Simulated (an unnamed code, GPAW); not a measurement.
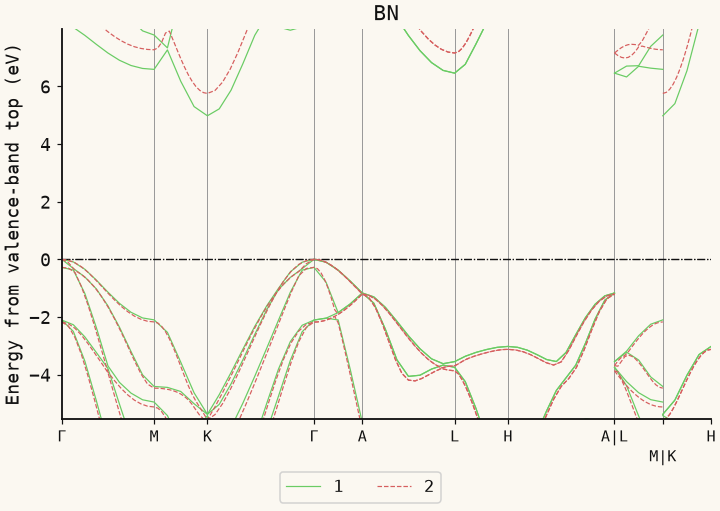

Band structures of wurtzite BN, space group P6_3mc, 4 atoms in the cell (a = 2.554 Å, c = 4.227 Å (hexagonal axes)), by two methods on the same cell. Each is counted from its own valence-band top.

> Which curve is which? The methods: r2SCAN (unnamed code), LDA (GPAW).

1 is LDA (GPAW); 2 is r2SCAN (unnamed code). LDA (GPAW) gives a gap of 4.98 eV along the path and r2SCAN (unnamed code) gives a gap of 5.76 eV along the path.

Settings. LDA (GPAW): the program's PAW data sets (release 1.2.1) made for this functional, no spin polarisation, no spin-orbit coupling, 10×10×5 k mesh, 800 eV cutoff, Fermi-Dirac smearing of 0.05 eV (GPAW). r2SCAN (unnamed code): unnamed-code PAW, no spin polarisation, no spin-orbit coupling, 12×12×6 k mesh, 500 eV cutoff, Fermi-Dirac smearing of 0.05 eV (unnamed code).

The two runs differ in program as well. The cell is at −5 GPa in r2SCAN (unnamed code) and −15 GPa in LDA (GPAW). LDA, GGA and most meta-GGA functionals understate gaps. The usual form of BN is layered hexagonal. r2SCAN (unnamed code): the PAW data sets were made with another functional.

Wall times with 4 atoms in the input: r2SCAN band structure in the unnamed code, 5.9 s on one thread of Intel Xeon at 2.3 GHz. The hosts were shared, so the times are rough. The unnamed code was a development build.
